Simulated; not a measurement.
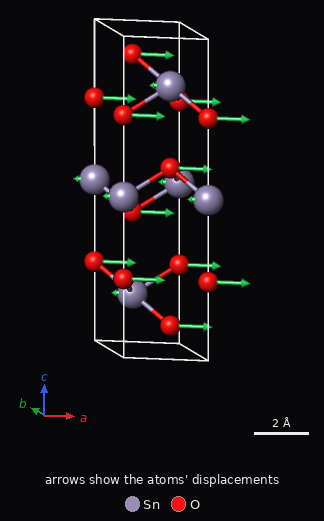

One vibrational mode of a crystal of SnO$_{2}$ at the zone centre. The green arrows give the relative displacements of the atoms. The picture is a ball-and-stick view of the conventional cell (3 times the calculation's cell), seen slightly off an axis. Lengths and directions refer to the drawn axes.

These are results of an electronic-structure code, DFT LDA, scalar-relativistic, plane waves, PAW, not measurements. (plane-wave cutoff 420 eV; k-point mesh 12 × 12 × 12; occupations gaussian; smearing width 0.05 eV; no spin polarisation)

Frequencies are those without the non-analytic (LO–TO) term.

Question: What mode is this, and where does it lie in the spectrum?

Answer: This is the E_u mode (doubly degenerate; one member of the set is drawn) at 412 cm⁻¹, optical level 2 of 4, counted from below, infrared-active by symmetry. The O sublattice moves against the Sn sublattice, along a; it stretches short O–Sn bonds (2.09 Å); the kinetic energy is shared as O 79 %, Sn 21 %.

Cost: the LDA phonon run behind this took 37 s on 2 threads of Arm Neoverse V2, with a peak memory of 0.61 GiB. Launch command: `dft run input.yaml --threads 2 --pin off --max-ram 5120MiB --backend cpu --events-out ev --progress --plain --runs-dir out`. The host was shared, and the program was a development build.
